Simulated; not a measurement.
# WO3: one change and its effect

System: WO3 (P4/nmm, 8 atoms in the cell).
Method of the first run: DFT, r2SCAN, plane waves, PAW, no spin polarisation.

The structure derives from an entry of the Crystallography Open Database. The geometry comes from this level: r2SCAN. Text and figures count atoms from 1; the logs count them from 0 in places.

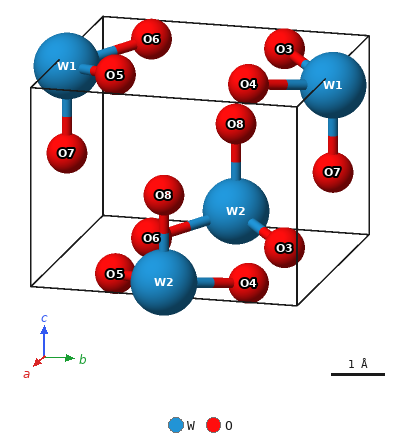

The structure (ball-and-stick view of the cell of the calculation, seen slightly off an axis; atoms are numbered from 1 in the order of the input). An atom can appear more than once, as a periodic image. Near neighbours in the periodic cell (some may lie outside the picture): W has 6 O at 1.74 to 2.23 Å; O has 2 W at 1.74 to 2.23 Å.

### The input, the first run
```yaml
crystal:
  lattice:
    - [5.3004910421, 0.0, 0.0]
    - [0.0, 5.3004910421, 0.0]
    - [0.0, 0.0, 3.969412329]
  atoms:
    - { symbol: W, position: [0.5, 0.0, 0.9300393929] }
    - { symbol: W, position: [0.0, 0.5, 0.0699606071] }
    - { symbol: O, position: [0.25, 0.75, 0.0] }
    - { symbol: O, position: [0.75, 0.75, 0.0] }
    - { symbol: O, position: [0.75, 0.25, 0.0] }
    - { symbol: O, position: [0.25, 0.25, 0.0] }
    - { symbol: O, position: [0.5, 0.0, 0.4918944391] }
    - { symbol: O, position: [0.0, 0.5, 0.5081055609] }
kpoints:
  mp_grid: { grid: [6, 6, 6] }
  band_path:
    path:
      - [0.0, 0.0, 0.0]
      - [0.0, 0.5, 0.0]
      - [0.5, 0.5, 0.0]
      - [0.0, 0.0, 0.5]
      - [0.0, 0.5, 0.5]
      - [0.5, 0.5, 0.5]
    npoints: 1
hamiltonian:
  xc: r2scan
scf:
  occupations: { method: fixed }
  n_extra_bands: 6
output:
  forces: true
  stress: true
  eigenvalues: true
```

Command:
```bash
dft run input.yaml --threads 2 --pin off --max-ram 3686MiB --backend cpu --events-out ev --progress --plain --runs-dir out
```

Hardware: 2 threads of Arm Neoverse V2, 24 GiB of memory available, shared host.

### Output, shortened to warnings, some set-up lines, iterations and results (the first run)
```
Basis set: ecut = 500 eV, 2835 PW (Γ), exchange–correlation on 160×160×120 points (64 copies of the dense FFT grid, shifted against one another)
Symmetry: 16 space group operations
k-points: 40 of 216
Initial density: superposition of atomic densities (neutral atoms: chi_scale 0, normalization atom), corrected by the library's trained network
[...]
SCF iter   1: F=—  HF=-24208.861322 eV  |F-HF|=—  |Δ(HF+E_count)|=         —  Δρ=1.19e-2  dr2=1.89e-1  dr2_τ=6.25e-1  ethr=1.77e-3  ⟨swp⟩=5.0  Hψ=5464  notcnv=0  defer=147
SCF iter   2: F=—  HF=-24208.924648 eV  |F-HF|=—  |Δ(HF+E_count)|=   6.33e-2  Δρ=6.08e-3  dr2=1.35e-2  dr2_τ=1.41e-2  ethr=2.96e-4  ⟨swp⟩=2.0  Hψ=2836  notcnv=0  defer=148
SCF iter   3: F=—  HF=-24208.925677 eV  |F-HF|=—  |Δ(HF+E_count)|=   1.03e-3  Δρ=2.81e-3  dr2=4.93e-3  dr2_τ=5.21e-4  ethr=2.10e-5  ⟨swp⟩=2.0  Hψ=2398  notcnv=0  defer=156
SCF iter   4: F=—  HF=-24208.926032 eV  |F-HF|=—  |Δ(HF+E_count)|=   3.55e-4  Δρ=5.67e-4  dr2=2.72e-4  dr2_τ=5.73e-5  ethr=7.70e-6  ⟨swp⟩=2.1  Hψ=2261  notcnv=0  defer=156
SCF iter   5: F=—  HF=-24208.926035 eV  |F-HF|=—  |Δ(HF+E_count)|=   2.75e-6  Δρ=1.96e-4  dr2=2.65e-5  dr2_τ=5.77e-6  ethr=4.25e-7  ⟨swp⟩=2.0  Hψ=2290  notcnv=0  defer=128
SCF iter   6: F=—  HF=-24208.926056 eV  |F-HF|=—  |Δ(HF+E_count)|=   2.14e-5  Δρ=6.25e-5  dr2=5.70e-6  dr2_τ=3.59e-7  ethr=4.14e-8  ⟨swp⟩=2.8  Hψ=3013  notcnv=0  defer=69
SCF iter   7: F=—  HF=-24208.926057 eV  |F-HF|=—  |Δ(HF+E_count)|=   1.33e-6  Δρ=2.15e-5  dr2=5.99e-7  dr2_τ=6.43e-8  ethr=8.91e-9  ⟨swp⟩=2.2  Hψ=2374  notcnv=0  defer=69
SCF iter   8: F=-24208.926057 eV  HF=-24208.926057 eV  |F-HF|=6.75e-9  |Δ(HF+E_count)|=   8.15e-8  Δρ=5.26e-6  dr2=4.30e-8  dr2_τ=1.09e-9  ethr=1.56e-10  ⟨swp⟩=11.0  Hψ=6766  …
SCF 1 converged in 8 iterations: F = -24208.926057 eV  dr2 = 4.30e-8
NSCF: frozen V_eff on 6 k-points
SCF converged after 8 iterations
Free energy (F): -24208.926057 eV
Harris-Foulkes:  -24208.926057 eV  (|F-HF|=6.75e-9)
Internal energy: -24208.926057 eV  (E = F + TS)
E sigma→0 (E₀):  -24208.926057 eV
Fermi energy:    5.692984 eV
--- Per-component energies (eV) ---
  E_band       = -770.574296
  E_kinetic    = 1947.706998
  E_local      = -5476.966842  (includes V_loc(G=0)·N_el)
  E_nonlocal   = 280.491358
  E_hartree    = 2019.935101
  E_xc         = -932.129258
  E_vxc        = -1144.845742  (∫ρ·V_xc dr)
  E_paw        = -18143.827268  (= ΣΔE_a)
  E_vpaw       = -484.479717  (= ΣTr[D̂ρ^β])
  E_aug_tail   = 0.006007  (compensation charges beyond the density's cutoff)
  E_vtau       = 67.638982  (kinetic-family band-sum trace: ∫τ·v_τ [+ j·A + Jᵃ·Aᵃ] dr)
  E_ewald      = -3902.774610
  E_core_change = -1.367543  (= ΣΔE_core)
  E_smearing   = -0.000000  (= −TS)
  E_closure    = 0.000000  (closes the sum)
  Σ components = -24208.926057   (vs F -24208.926057, Δ=0.00e0)
--- Forces (eV/Å), atoms counted from 1 ---
  atom   1  W     -0.00000000     0.00000000     0.00067002
  atom   2  W      0.00000000     0.00000000    -0.00067002
  atom   3  O      0.00000000    -0.00000000    -0.00000000
  atom   4  O     -0.00000000    -0.00000000     0.00000000
  atom   5  O     -0.00000000    -0.00000000     0.00000000
  atom   6  O     -0.00000000    -0.00000000    -0.00000000
  atom   7  O     -0.00000000     0.00000000    -0.00254442
  atom   8  O      0.00000000     0.00000000     0.00254442
  max |Σ_I F_I| component: 4.34e-19 eV/Å
--- Stress (GPa, compression-positive) ---
        0.004005      -0.000000      -0.000000
       -0.000000       0.004005       0.000000
       -0.000000       0.000000       0.027568
  P = ⅓ Tr σ = 0.0119 GPa (0.119 kbar)
```

The second run used a changed input.

### The two runs side by side

| quantity | the first run | the second run |
| --- | --- | --- |
| outcome | converged | converged |
| free energy per atom (eV) | −3026.1158 | −3022.0912 |
| gap on the mesh (eV) | 0.94 | 0.64 |
| pressure (GPa) | 0.01 | 5.63 |
| largest force (eV/Å) | 0.003 | 0.540 |
| SCF iterations | 8 | 8 |
| irreducible k-points | 40 | 40 |
| plane waves at Γ | 2835 | 2141 |
| wall time (shared host) | 13 s | 5.8 s |

Which change of the input explains these differences?

The change (lines with − go, lines with + come):
```diff
-  xc: r2scan
+  xc: pbe
```

The total energies belong to different methods, so their difference says nothing on which is more stable or more accurate. The gap on the mesh goes from 0.94 to 0.64 eV. The pressure goes from 0.01 to 5.63 GPa. The largest force goes from 0.003 to 0.540 eV/Å. The functional changes from r2SCAN to PBE. The number of SCF iterations is the same. The default cutoff goes from 500 to 420 eV with the change. The plane waves at Γ go from 2835 to 2141. On the same kind of shared host the second run took about 0.43 times as long.

### Output, shortened to warnings, some set-up lines, iterations and results (the second run)
```
Basis set: ecut = 420 eV, 2141 PW (Γ), exchange–correlation on 72×72×54 points (8 copies of the dense FFT grid, shifted against one another)
Symmetry: 16 space group operations
k-points: 40 of 216
Initial density: superposition of atomic densities (neutral atoms: chi_scale 0, normalization atom), corrected by the library's trained network
[...]
SCF iter   1: F=—  HF=-24176.729826 eV  |F-HF|=—  |Δ(HF+E_count)|=         —  Δρ=2.76e-3  dr2=5.01e-3  ethr=1.77e-3  ⟨swp⟩=4.9  Hψ=5547  notcnv=0  defer=148
SCF iter   2: F=—  HF=-24176.730168 eV  |F-HF|=—  |Δ(HF+E_count)|=   3.41e-4  Δρ=1.60e-3  dr2=1.37e-3  ethr=7.83e-6  ⟨swp⟩=2.0  Hψ=3138  notcnv=0  defer=156
SCF iter   3: F=—  HF=-24176.730473 eV  |F-HF|=—  |Δ(HF+E_count)|=   3.05e-4  Δρ=7.09e-4  dr2=5.32e-4  ethr=2.15e-6  ⟨swp⟩=2.0  Hψ=2423  notcnv=0  defer=156
SCF iter   4: F=—  HF=-24176.730486 eV  |F-HF|=—  |Δ(HF+E_count)|=   1.32e-5  Δρ=1.37e-4  dr2=2.09e-5  ethr=8.32e-7  ⟨swp⟩=2.1  Hψ=2317  notcnv=0  defer=129
SCF iter   5: F=—  HF=-24176.729719 eV  |F-HF|=—  |Δ(HF+E_count)|=   7.67e-4  Δρ=8.07e-5  dr2=7.88e-6  ethr=3.27e-8  ⟨swp⟩=2.0  Hψ=2586  notcnv=0  defer=72
SCF iter   6: F=—  HF=-24176.729719 eV  |F-HF|=—  |Δ(HF+E_count)|=   6.64e-7  Δρ=4.63e-5  dr2=1.95e-6  ethr=1.23e-8  ⟨swp⟩=2.0  Hψ=2408  notcnv=0  defer=72
SCF iter   7: F=—  HF=-24176.729719 eV  |F-HF|=—  |Δ(HF+E_count)|=   6.96e-9  Δρ=1.01e-5  dr2=1.91e-7  ethr=3.05e-9  ⟨swp⟩=2.0  Hψ=2159  notcnv=0  defer=72
SCF iter   8: F=-24176.729719 eV  HF=-24176.729719 eV  |F-HF|=5.99e-9  |Δ(HF+E_count)|=   1.22e-7  Δρ=2.44e-6  dr2=9.53e-9  ethr=1.56e-10  ⟨swp⟩=10.2  Hψ=6504  notcnv=0
SCF 1 converged in 8 iterations: F = -24176.729719 eV  dr2 = 9.53e-9
NSCF: frozen V_eff on 6 k-points
SCF converged after 8 iterations
Free energy (F): -24176.729719 eV
Harris-Foulkes:  -24176.729719 eV  (|F-HF|=5.99e-9)
Internal energy: -24176.729719 eV  (E = F + TS)
E sigma→0 (E₀):  -24176.729719 eV
Fermi energy:    6.089487 eV
--- Per-component energies (eV) ---
  E_band       = -705.945640
  E_kinetic    = 1942.706590
  E_local      = -5478.982222  (includes V_loc(G=0)·N_el)
  E_nonlocal   = 283.732252
  E_hartree    = 2021.368217
  E_xc         = -970.917169
  E_vxc        = -1034.380311  (∫ρ·V_xc dr)
  E_paw        = -18071.877561  (= ΣΔE_a)
  E_vpaw       = -461.769410  (= ΣTr[D̂ρ^β])
  E_aug_tail   = 0.014784  (compensation charges beyond the density's cutoff)
  E_ewald      = -3902.774610
  E_smearing   = -0.000000  (= −TS)
  E_closure    = -0.000000  (closes the sum)
  Σ components = -24176.729719   (vs F -24176.729719, Δ=0.00e0)
--- Forces (eV/Å), atoms counted from 1 ---
  atom   1  W     -0.00000000     0.00000000     0.38011848
  atom   2  W      0.00000000     0.00000000    -0.38011848
  atom   3  O      0.00000000    -0.00000000    -0.00000000
  atom   4  O     -0.00000000    -0.00000000     0.00000000
  atom   5  O      0.00000000    -0.00000000     0.00000000
  atom   6  O     -0.00000000    -0.00000000    -0.00000000
  atom   7  O     -0.00000000     0.00000000    -0.53950458
  atom   8  O      0.00000000     0.00000000     0.53950458
  max |Σ_I F_I| component: 9.39e-29 eV/Å
--- Stress (GPa, compression-positive) ---
        5.485735      -0.000000      -0.000000
       -0.000000       5.485735       0.000000
       -0.000000       0.000000       5.916508
  P = ⅓ Tr σ = 5.6293 GPa (56.293 kbar)
```

For both runs: Spin–orbit coupling is left out, which matters for W. For the second run: The cell is under a pressure of 5.6 GPa at this level, so it is not at its volume of zero pressure.
